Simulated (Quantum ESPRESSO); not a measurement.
# Geometry relaxation, with input and output: LiH (part 2 of 2)

Continued. System: LiH (2 atoms in the cell). Method: Kohn-Sham DFT of a periodic cell, SOGGA, unnamed-code NC SR PBE, no spin polarisation (Quantum ESPRESSO 7.5); cutoff 1034.03 eV, 11×11×11 k-mesh, fermi-dirac of 0.05 eV. The structure derives from an entry of the Crystallography Open Database.

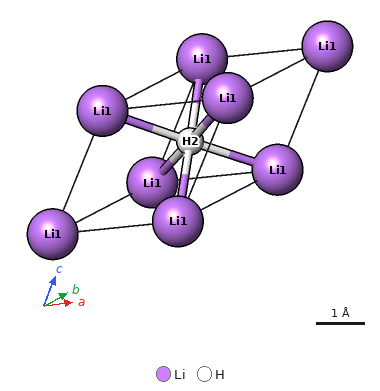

The geometry at step 4 of the log (ball-and-stick view of the cell of the calculation, seen at an oblique angle; atoms are numbered from 1 in the order of the input).

## The program's output, continued
```
     iteration #  1     ecut=    76.00 Ry     beta= 0.50
     Davidson diagonalization with overlap
     ethr =  1.00E-06,  avg # of iterations =  3.4

     total energy              =     -15.54928844 Ry
     estimated scf accuracy    <       0.00000580 Ry

     iteration #  2     ecut=    76.00 Ry     beta= 0.50
     Davidson diagonalization with overlap
     ethr =  1.45E-07,  avg # of iterations =  1.0

     total energy              =     -15.54928815 Ry
     estimated scf accuracy    <       0.00000110 Ry

     iteration #  3     ecut=    76.00 Ry     beta= 0.50
     Davidson diagonalization with overlap
     ethr =  2.74E-08,  avg # of iterations =  1.0

     total energy              =     -15.54928819 Ry
     estimated scf accuracy    <          6.4E-10 Ry

     iteration #  4     ecut=    76.00 Ry     beta= 0.50
     Davidson diagonalization with overlap
     ethr =  1.59E-11,  avg # of iterations =  2.0

     total energy              =     -15.54928819 Ry
     estimated scf accuracy    <          3.0E-11 Ry

     iteration #  5     ecut=    76.00 Ry     beta= 0.50
     Davidson diagonalization with overlap
     ethr =  7.60E-13,  avg # of iterations =  1.0

     End of self-consistent calculation

     Number of k-points >= 100: set verbosity='high' to print the bands.

     the Fermi energy is     1.9212 ev

!    total energy              =     -15.54928819 Ry
     estimated scf accuracy    <          6.4E-13 Ry
     smearing contrib. (-TS)   =      -0.00000000 Ry
     internal energy E=F+TS    =     -15.54928819 Ry

     The total energy is F=E-TS. E is the sum of the following terms:
     one-electron contribution =      -8.10508318 Ry
     hartree contribution      =       3.33197680 Ry
     xc contribution           =      -3.97147344 Ry
     ewald contribution        =      -6.80470837 Ry

     convergence has been achieved in   5 iterations

     Forces acting on atoms (cartesian axes, Ry/au):

     atom    1 type  1   force =     0.00026110   -0.00160947    0.00073048
     atom    2 type  2   force =    -0.00026110    0.00160947   -0.00073048

     Total force =     0.002527     Total SCF correction =     0.000000
     Energy error            =      4.9E-05 Ry
     Gradient error          =      1.6E-03 Ry/Bohr

     number of scf cycles    =   6
     number of bfgs steps    =   5

     energy             old  =     -15.5492389162 Ry
     energy             new  =     -15.5492881911 Ry

     CASE: energy            _new < energy            _old

     new trust radius        =       0.0180072888 bohr
     new conv_thr            =            1.6E-11 Ry

ATOMIC_POSITIONS (angstrom)
Li              -0.0470914846        0.0472360237       -0.0376115624
H                1.9934199683        2.0621689223        2.0095501406

     NEW-OLD atomic charge density approx. for the potential

     Self-consistent Calculation

     iteration #  1     ecut=    76.00 Ry     beta= 0.50
     Davidson diagonalization with overlap
     ethr =  1.00E-06,  avg # of iterations =  3.7

     total energy              =     -15.54933886 Ry
     estimated scf accuracy    <       0.00001309 Ry

     iteration #  2     ecut=    76.00 Ry     beta= 0.50
     Davidson diagonalization with overlap
     ethr =  3.27E-07,  avg # of iterations =  1.0

     total energy              =     -15.54933822 Ry
     estimated scf accuracy    <       0.00000247 Ry

     iteration #  3     ecut=    76.00 Ry     beta= 0.50
     Davidson diagonalization with overlap
     ethr =  6.17E-08,  avg # of iterations =  1.0

     total energy              =     -15.54933831 Ry
     estimated scf accuracy    <          1.4E-09 Ry

     iteration #  4     ecut=    76.00 Ry     beta= 0.50
     Davidson diagonalization with overlap
     ethr =  3.45E-11,  avg # of iterations =  2.0

     total energy              =     -15.54933831 Ry
     estimated scf accuracy    <          5.3E-11 Ry

     iteration #  5     ecut=    76.00 Ry     beta= 0.50
     Davidson diagonalization with overlap
     ethr =  1.33E-12,  avg # of iterations =  1.0

     End of self-consistent calculation

     Number of k-points >= 100: set verbosity='high' to print the bands.

     the Fermi energy is     1.9205 ev

!    total energy              =     -15.54933831 Ry
     estimated scf accuracy    <          1.5E-12 Ry
     smearing contrib. (-TS)   =      -0.00000000 Ry
     internal energy E=F+TS    =     -15.54933831 Ry

     The total energy is F=E-TS. E is the sum of the following terms:
     one-electron contribution =      -8.10420968 Ry
     hartree contribution      =       3.33148288 Ry
     xc contribution           =      -3.97139326 Ry
     ewald contribution        =      -6.80521826 Ry

     convergence has been achieved in   5 iterations

     Forces acting on atoms (cartesian axes, Ry/au):

     atom    1 type  1   force =     0.00015305   -0.00089217    0.00042394
     atom    2 type  2   force =    -0.00015305    0.00089217   -0.00042394

     Total force =     0.001414     Total SCF correction =     0.000002
     Energy error            =      5.0E-05 Ry
     Gradient error          =      8.9E-04 Ry/Bohr

     number of scf cycles    =   7
     number of bfgs steps    =   6

     energy             old  =     -15.5492881911 Ry
     energy             new  =     -15.5493383133 Ry

     CASE: energy            _new < energy            _old

     new trust radius        =       0.0228462491 bohr
     new conv_thr            =            8.9E-12 Ry

ATOMIC_POSITIONS (angstrom)
Li              -0.0453765466        0.0362857693       -0.0327833008
H                1.9917050303        2.0731191767        2.0047218790

     NEW-OLD atomic charge density approx. for the potential

     Self-consistent Calculation

     iteration #  1     ecut=    76.00 Ry     beta= 0.50
     Davidson diagonalization with overlap
     ethr =  1.00E-06,  avg # of iterations =  3.9

     total energy              =     -15.54936225 Ry
     estimated scf accuracy    <       0.00002109 Ry

     iteration #  2     ecut=    76.00 Ry     beta= 0.50
     Davidson diagonalization with overlap
     ethr =  5.27E-07,  avg # of iterations =  1.0

     total energy              =     -15.54936122 Ry
     estimated scf accuracy    <       0.00000397 Ry

     iteration #  3     ecut=    76.00 Ry     beta= 0.50
     Davidson diagonalization with overlap
     ethr =  9.93E-08,  avg # of iterations =  1.0

     total energy              =     -15.54936137 Ry
     estimated scf accuracy    <          2.2E-09 Ry

     iteration #  4     ecut=    76.00 Ry     beta= 0.50
     Davidson diagonalization with overlap
     ethr =  5.51E-11,  avg # of iterations =  2.0

     total energy              =     -15.54936137 Ry
     estimated scf accuracy    <          7.4E-11 Ry

     iteration #  5     ecut=    76.00 Ry     beta= 0.50
     Davidson diagonalization with overlap
     ethr =  1.85E-12,  avg # of iterations =  1.0

     End of self-consistent calculation

     Number of k-points >= 100: set verbosity='high' to print the bands.

     the Fermi energy is     1.9202 ev

!    total energy              =     -15.54936137 Ry
     estimated scf accuracy    <          2.4E-12 Ry
     smearing contrib. (-TS)   =      -0.00000000 Ry
     internal energy E=F+TS    =     -15.54936137 Ry

     The total energy is F=E-TS. E is the sum of the following terms:
     one-electron contribution =      -8.10380636 Ry
     hartree contribution      =       3.33125487 Ry
     xc contribution           =      -3.97135634 Ry
     ewald contribution        =      -6.80545354 Ry

     convergence has been achieved in   5 iterations

     Forces acting on atoms (cartesian axes, Ry/au):

     atom    1 type  1   force =     0.00001360    0.00000327    0.00003084
     atom    2 type  2   force =    -0.00001360   -0.00000327   -0.00003084

     Total force =     0.000048     Total SCF correction =     0.000003
     Energy error            =      2.3E-05 Ry
     Gradient error          =      3.1E-05 Ry/Bohr

     number of scf cycles    =   8
     number of bfgs steps    =   7

     energy             old  =     -15.5493383133 Ry
     energy             new  =     -15.5493613665 Ry

     CASE: energy            _new < energy            _old

     new trust radius        =       0.0002630766 bohr
     new conv_thr            =            4.0E-12 Ry

ATOMIC_POSITIONS (angstrom)
Li              -0.0453505931        0.0361677502       -0.0327141741
H                1.9916790768        2.0732371958        2.0046527523

     NEW-OLD atomic charge density approx. for the potential

     Self-consistent Calculation

     iteration #  1     ecut=    76.00 Ry     beta= 0.50
     Davidson diagonalization with overlap
     ethr =  1.00E-06,  avg # of iterations =  2.0

     Threshold (ethr) on eigenvalues was too large:
     Diagonalizing with lowered threshold

     Davidson diagonalization with overlap
     ethr =  6.12E-11,  avg # of iterations =  2.0

     total energy              =     -15.54936137 Ry
     estimated scf accuracy    <          2.8E-09 Ry

     iteration #  2     ecut=    76.00 Ry     beta= 0.50
     Davidson diagonalization with overlap
     ethr =  6.95E-11,  avg # of iterations =  1.0

     total energy              =     -15.54936137 Ry
     estimated scf accuracy    <          5.2E-10 Ry

     iteration #  3     ecut=    76.00 Ry     beta= 0.50
     Davidson diagonalization with overlap
     ethr =  1.31E-11,  avg # of iterations =  1.0

     End of self-consistent calculation

     Number of k-points >= 100: set verbosity='high' to print the bands.

     the Fermi energy is     1.9201 ev

!    total energy              =     -15.54936137 Ry
     estimated scf accuracy    <          2.8E-13 Ry
     smearing contrib. (-TS)   =      -0.00000000 Ry
     internal energy E=F+TS    =     -15.54936137 Ry

     The total energy is F=E-TS. E is the sum of the following terms:
     one-electron contribution =      -8.10380626 Ry
     hartree contribution      =       3.33125476 Ry
     xc contribution           =      -3.97135628 Ry
     ewald contribution        =      -6.80545359 Ry

     convergence has been achieved in   3 iterations

     Forces acting on atoms (cartesian axes, Ry/au):

     atom    1 type  1   force =     0.00001146    0.00001302    0.00002514
     atom    2 type  2   force =    -0.00001146   -0.00001302   -0.00002514

     Total force =     0.000043     Total SCF correction =     0.000001
     Energy error            =      4.9E-09 Ry
     Gradient error          =      2.5E-05 Ry/Bohr

     bfgs converged in   9 scf cycles and   8 bfgs steps
     (criteria: energy <  1.0E-05 Ry, force <  4.0E-04 Ry/Bohr)

     End of BFGS Geometry Optimization

     Final energy             =     -15.5493613714 Ry

     File ./tmp/pwscf.bfgs deleted, as requested
Begin final coordinates

ATOMIC_POSITIONS (angstrom)
Li              -0.0453505931        0.0361677502       -0.0327141741
H                1.9916790768        2.0732371958        2.0046527523
End final coordinates

=------------------------------------------------------------------------------=
   JOB DONE.
=------------------------------------------------------------------------------=
```

## Trajectory as extended XYZ (Å, eV, eV/Å), 9 frames, from step=0 to step=8
```
2
Lattice="0.0000 2.0368 2.0368 2.0368 0.0000 2.0368 2.0368 2.0368 0.0000" Properties=species:S:1:pos:R:3:forces:R:3 step=0 energy=-211.55665
Li   -0.0508    0.0713   -0.0481    0.0115  -0.0757   0.0325
H     1.9971    2.0381    2.0200   -0.0115   0.0757  -0.0325
2
Lattice="0.0000 2.0368 2.0368 2.0368 0.0000 2.0368 2.0368 2.0368 0.0000" Properties=species:S:1:pos:R:3:forces:R:3 step=1 energy=-211.55693
Li   -0.0506    0.0698   -0.0474    0.0110  -0.0721   0.0311
H     1.9969    2.0396    2.0194   -0.0110   0.0721  -0.0311
2
Lattice="0.0000 2.0368 2.0368 2.0368 0.0000 2.0368 2.0368 2.0368 0.0000" Properties=species:S:1:pos:R:3:forces:R:3 step=2 energy=-211.55722
Li   -0.0503    0.0680   -0.0467    0.0105  -0.0682   0.0296
H     1.9966    2.0414    2.0186   -0.0105   0.0682  -0.0296
2
Lattice="0.0000 2.0368 2.0368 2.0368 0.0000 2.0368 2.0368 2.0368 0.0000" Properties=species:S:1:pos:R:3:forces:R:3 step=3 energy=-211.55763
Li   -0.0499    0.0655   -0.0456    0.0097  -0.0625   0.0274
H     1.9963    2.0439    2.0175   -0.0097   0.0625  -0.0274
2
Lattice="0.0000 2.0368 2.0368 2.0368 0.0000 2.0368 2.0368 2.0368 0.0000" Properties=species:S:1:pos:R:3:forces:R:3 step=4 energy=-211.55817
Li   -0.0493    0.0616   -0.0439    0.0085  -0.0539   0.0240
H     1.9957    2.0478    2.0159   -0.0085   0.0539  -0.0240
2
Lattice="0.0000 2.0368 2.0368 2.0368 0.0000 2.0368 2.0368 2.0368 0.0000" Properties=species:S:1:pos:R:3:forces:R:3 step=5 energy=-211.55884
Li   -0.0484    0.0559   -0.0414    0.0067  -0.0414   0.0188
H     1.9948    2.0535    2.0133   -0.0067   0.0414  -0.0188
2
Lattice="0.0000 2.0368 2.0368 2.0368 0.0000 2.0368 2.0368 2.0368 0.0000" Properties=species:S:1:pos:R:3:forces:R:3 step=6 energy=-211.55953
Li   -0.0471    0.0472   -0.0376    0.0039  -0.0229   0.0109
H     1.9934    2.0622    2.0095   -0.0039   0.0229  -0.0109
2
Lattice="0.0000 2.0368 2.0368 2.0368 0.0000 2.0368 2.0368 2.0368 0.0000" Properties=species:S:1:pos:R:3:forces:R:3 step=7 energy=-211.55984
Li   -0.0454    0.0363   -0.0328    0.0003   0.0001   0.0008
H     1.9917    2.0731    2.0047   -0.0003  -0.0001  -0.0008
2
Lattice="0.0000 2.0368 2.0368 2.0368 0.0000 2.0368 2.0368 2.0368 0.0000" Properties=species:S:1:pos:R:3:forces:R:3 step=8 energy=-211.55984
Li   -0.0454    0.0362   -0.0327    0.0003   0.0003   0.0006
H     1.9917    2.0732    2.0047   -0.0003  -0.0003  -0.0006
```

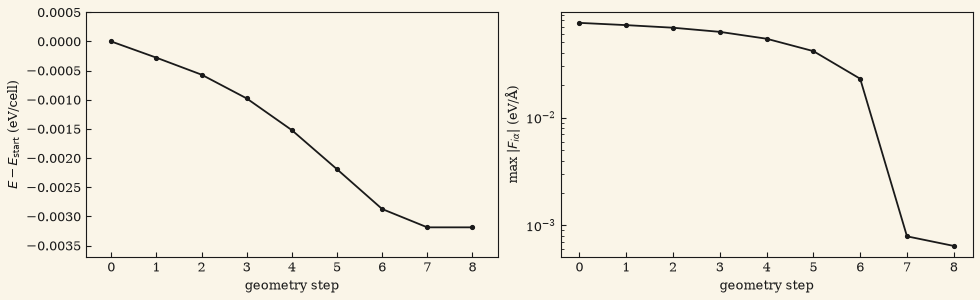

Progress of the relaxation, step by step (steps are counted from 0).

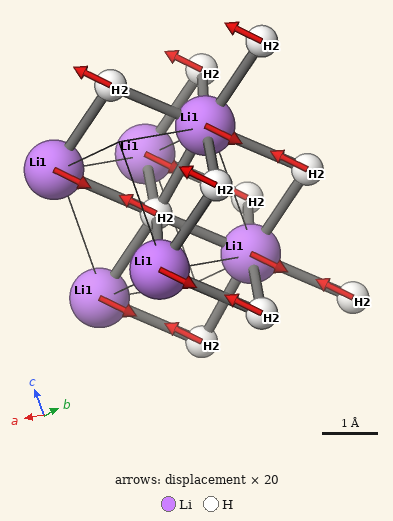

The starting structure with the displacements as red arrows, magnified 20 times (ball-and-stick view of the cell of the calculation, with bonded neighbours outside it, seen at an oblique angle). Over 8 geometry steps the energy falls by 3.2 meV per cell of the calculation. The largest force component goes from 0.076 to 0.00065 eV/Å. The largest moves, 0.039 Å, are those of Li1 and H2. By element the largest moves are Li 0.039 Å, H 0.039 Å. The cell stays as it was. Among the contacts that change: Li1–H2 2.107 → 2.036 Å. Among the angles that change: H2–Li1–H2 176.0° → 180.0°, Li1–H2–Li1 176.0° → 180.0°, Li1–H2–Li1 92.9° → 90.0°. The space group (tolerance 0.01 Å) goes from P1 (No. 1) to Fm-3m (No. 225). (Atoms are counted from 1 in the order of the input.)

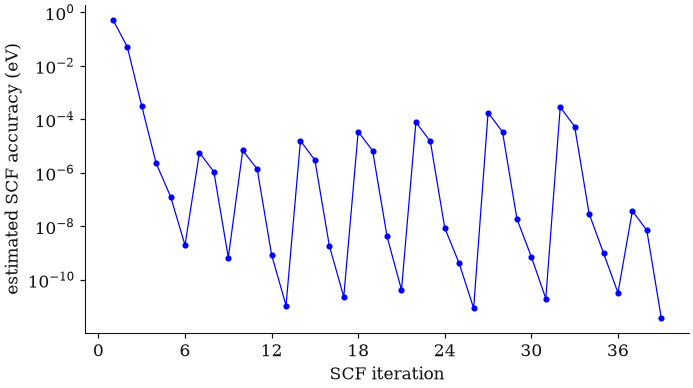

Convergence of the self-consistent field: estimated SCF accuracy against the iteration. The field takes 39 iterations in all.

This output came from the following input.

## Input file
```
&CONTROL
  calculation = 'relax'
  prefix = 'pwscf'
  outdir = './tmp'
  pseudo_dir = './pseudo'
  tprnfor = .true.
  disk_io = 'low'
  nstep = 40
  forc_conv_thr = 0.0004
  etot_conv_thr = 1d-05
/
&SYSTEM
  ibrav = 0
  nat = 2
  ntyp = 2
  ecutwfc = 76
  nbnd = 7
  input_dft = 'XC-000I-000I-150L-130L-000I-000I'
  occupations = 'smearing'
  smearing = 'fd'
  degauss = 0.00367493
/
&ELECTRONS
  conv_thr = 4d-10
  electron_maxstep = 120
  mixing_beta = 0.5
/
&IONS
  ion_dynamics = 'bfgs'
/
ATOMIC_SPECIES
Li     6.9400 Li.upf
H      1.0080 H.upf
CELL_PARAMETERS angstrom
   0.0000000000    2.0367500000    2.0367500000
   2.0367500000    0.0000000000    2.0367500000
   2.0367500000    2.0367500000    0.0000000000
ATOMIC_POSITIONS angstrom
Li    -0.0508108023    0.0713188380   -0.0481100718
H      1.9971392860    2.0380861080    2.0200486500
K_POINTS automatic
11 11 11 0 0 0
```

Launched with:
```bash
OMP_NUM_THREADS=1 pw.x -in pw.in > pw.out
```

## Summary

| quantity | value |
| --- | --- |
| outcome | converged |
| space group (tolerance 0.01 Å) | P1 (1) → Fm-3m (225) |
| electrons treated | 4 |
| free energy | −211.5598 eV |
| Fermi energy | 1.920 eV |
| gap on the k-point mesh | 2.84 eV |
| final volume | 16.90 Å³ |
| largest force (length of the vector) at the end | 0.001 eV/Å |
| final cell | a = 2.880 Å, b = 2.880 Å, c = 2.880 Å, α = 60.00°, β = 60.00°, γ = 60.00° |
| hardware | 1 thread of AMD EPYC (Zen 3), 24 GiB of memory available, shared host |
| wall time | 4.1 min |
| peak memory | 0.13 GiB |

## Remarks

Further notes kept with the run: potentials made for another functional; SOGGA exchange with the correlation of PBE. Points of doubt noted for this run: potentials made for another functional; sogga exchange with the correlation of pbe.
